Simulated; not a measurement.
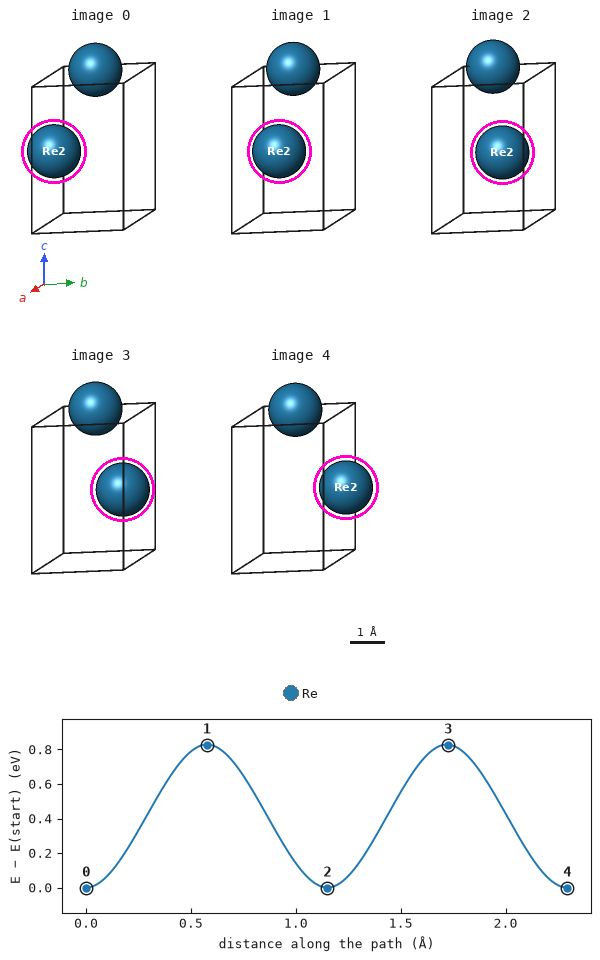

A search for the minimum-energy path of a 2-atom cell of Re (set up in P6_3/mmc) by the nudged elastic band. Images are numbered from 0 (start) to 4 (end). Style: spheres-only. Shown: the simulation cell (origin moved), slightly off an axis. The moving atom is ringed, with any periodic copies.

Computed with DFT, PBE, PAW with the program's default frozen-core files, scalar-relativistic. Set-up: plane-wave cutoff 420 eV; k-point mesh 9 × 9 × 5; Fermi-Dirac smearing 0.05 eV; 3 movable images; climbing image.

Question: Describe the mechanism and the energy profile.

Answer: The path has more than one stage, and so few images may leave a stage unresolved. A Re atom travels furthest, 2.77 Å from end to end, along +b, on a path that bends up to 0.40 Å away from the straight line. At the highest image its nearest neighbour (Re) is 2.55 Å away, against 2.75 Å at the start, and the surrounding atoms stand up to 0.14 Å off the mean of their end positions. The two ends have the same energy, and the highest point, image 1, lies 0.83 eV above the start. The profile has 2 maxima (images 1, 3) with a dip at image 2 (0.00 eV), so the process runs in steps. The band converged in 6 iterations. The largest component of the band force went from 2.9 to 0.041 eV/Å. The climbing image converged on the top of the path.

Timing: the run behind this (2 atoms in its input) needed 4.2 min of wall time on 4 threads of Arm Neoverse N1, with a peak memory of 0.91 GiB. The command was `dft run input.yaml --threads 4 --pin off --max-ram 4096MiB --backend cpu --events-out ev --progress --plain --runs-dir out`. The host was shared with other jobs. The program was a development build.
